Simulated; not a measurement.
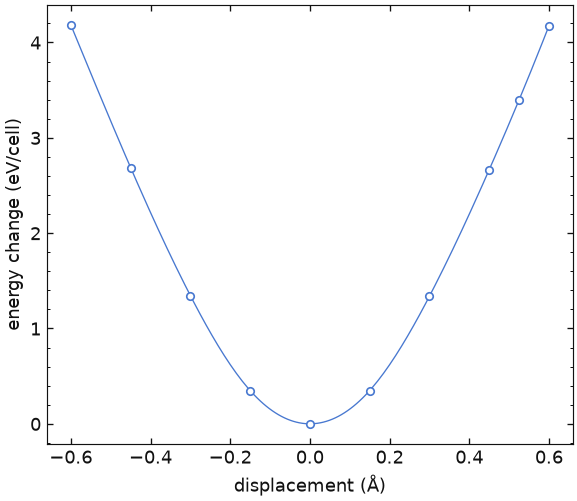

Plotted: energy change against displacement.

Method: one atom of a crystal moved along a line, all else fixed, by plane-wave density functional theory with PAW datasets, free energies less that of the undisturbed cell, pressure positive in compression; scalar-relativistic. Level: r2SCAN, no spin polarisation.

Question: For which of these solids was it computed?
A. Ga₂O₃, R-3c (No. 167), 9.6 Å³/atom, direction [0.70711, 0.70711, 0.0], moved atom 1
B. MoS₂, P-6m2 (No. 187), 27.7 Å³/atom, direction [0.0, 0.0, 1.0], moved atom 2
C. Si, Fd-3m (No. 227), 20.0 Å³/atom, direction [0.0, 0.0, 1.0], moved atom 1

Answer: B, MoS₂: energy change from 0.00 eV/cell to 4.18 eV/cell. The others give: Ga₂O₃, energy change from 0.00 eV/cell to 2.22 eV/cell; Si, energy change from 0.00 eV/cell to 1.35 eV/cell.

For MoS₂, limits of the calculation: gap closes along the scan on a mesh chosen for the insulator.

For Si, limits of the calculation: reference crystal is not relaxed.

Time and hardware: 30 of the runs behind this (r2SCAN single point; inputs of 8 to 10 atoms) took 8.3 to 58 s of wall time each (median 29 s), on 1 to 2 threads of Intel Xeon at 2.5 GHz (Skylake/Cascade Lake) or virtual AMD Turin (Zen 5). The hosts were shared, and the program was a development build.
